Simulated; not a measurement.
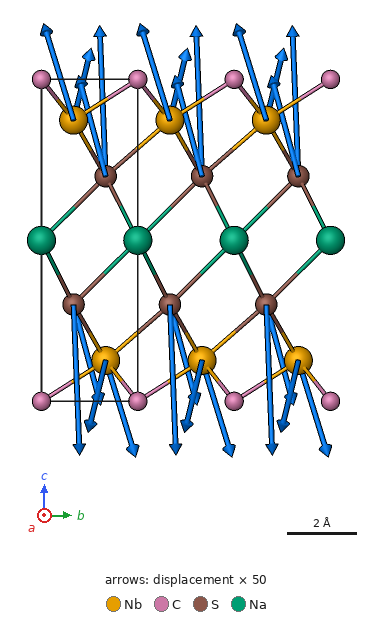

This is a relaxation of a crystal of NaNb4C2S4 (set up in P2/m) (coarse preliminary run). The starting structure is drawn; blue arrows show the displacements (the part carried along by the change of the cell is left out), 50 times their true length.

A ball-and-stick model of the cell of the calculation, repeated 1 × 3 × 1 with one cell outlined, seen along the a axis.

Case: 1 Na put on empty site 1 of 2 host cells, relaxed.

Method: DFT PBE+D3(BJ), scalar-relativistic, plane waves, PAW.

Input file:
```yaml
crystal:
  lattice:
    - [6.4959135691, 0.0, 0.0]
    - [-1.6239783923, 2.8128130858, 0.0]
    - [0.0, 0.0, 9.3976666721]
  atoms:
    - { symbol: Nb, position: [0.1666666667, 0.6666666667, 0.126729419] }
    - { symbol: Nb, position: [0.6666666667, 0.6666666667, 0.126729419] }
    - { symbol: Nb, position: [0.3333333333, 0.3333333333, 0.873270581] }
    - { symbol: Nb, position: [0.8333333333, 0.3333333333, 0.873270581] }
    - { symbol: C, position: [0.5, 0.0, 0.0] }
    - { symbol: C, position: [0.0, 0.0, 0.0] }
    - { symbol: S, position: [0.1666666667, 0.6666666667, 0.699246927] }
    - { symbol: S, position: [0.6666666667, 0.6666666667, 0.699246927] }
    - { symbol: S, position: [0.3333333333, 0.3333333333, 0.3007530733] }
    - { symbol: S, position: [0.8333333333, 0.3333333333, 0.3007530733] }
    - { symbol: Na, position: [0.0, 0.0, 0.5000000003] }
basis:
  ecutwfc: 420
kpoints:
  mp_grid: { grid: [6, 6, 2] }
hamiltonian:
  xc: pbe
  dispersion: d3bj
scf:
  occupations: { method: gaussian, width: 0.1 }
output:
  forces: true
  stress: true
  eigenvalues: true
relax:
  adjacent_minimum: "off"
  f_tol: 0.0325
  max_steps: 70
  cell: { stress_tol: 0.24 }
```

Command:
```bash
dft run input.yaml --threads 2 --pin off --max-ram 5120MiB --backend cpu --events-out ev --progress --plain --runs-dir out
```

Question: What did the optimiser do to the structure, and how much energy did it gain?

Answer: The largest moves relative to the cell, 0.089 Å, are those of S7 and S10. S10 goes along −c. By element the largest moves are S 0.089 Å, Nb 0.067 Å. Na and C stay in place. Cell: a 6.496 → 6.567 Å (+1.1 %), b 3.248 → 3.289 Å (+1.3 %), c 9.398 → 9.550 Å (+1.6 %), β 90.0° → 90.4°. Volume +4.0 %. Some distances before and after: S8–Na11 2.650 → 2.760 Å, S10–Na11 2.650 → 2.743 Å, Nb1–Nb2 3.248 → 3.332 Å, Nb2–Nb3 3.031 → 2.970 Å. Bond angles that change, for instance: Nb3–S7–Na11 176.1° → 173.7°, Nb1–C6–Nb3 86.1° → 84.0°, Nb1–C6–Nb2 93.9° → 96.0°. The space group stays P2/m (No. 10). After 4 accepted moves (7 points after the start) the energy has fallen by 12.2 meV per atom. The largest force component goes from 0.75 to 0.0038 eV/Å. Pressure: 2.75 GPa at the start and 0.08 GPa at the end. The line search rejected the trial steps at points 1, 4 of the run. The SCF was repeated once at an unchanged geometry on a basis and grid sized afresh for the cell, which shifted the energy by 0.3 meV per atom at most.

Cost: the PBE+D3(BJ) cell relaxation behind this (11 atoms in its input) took 94 s on 2 threads of Arm Neoverse V1, with a peak memory of 0.63 GiB. The machine was shared with other jobs. The program was a development build.
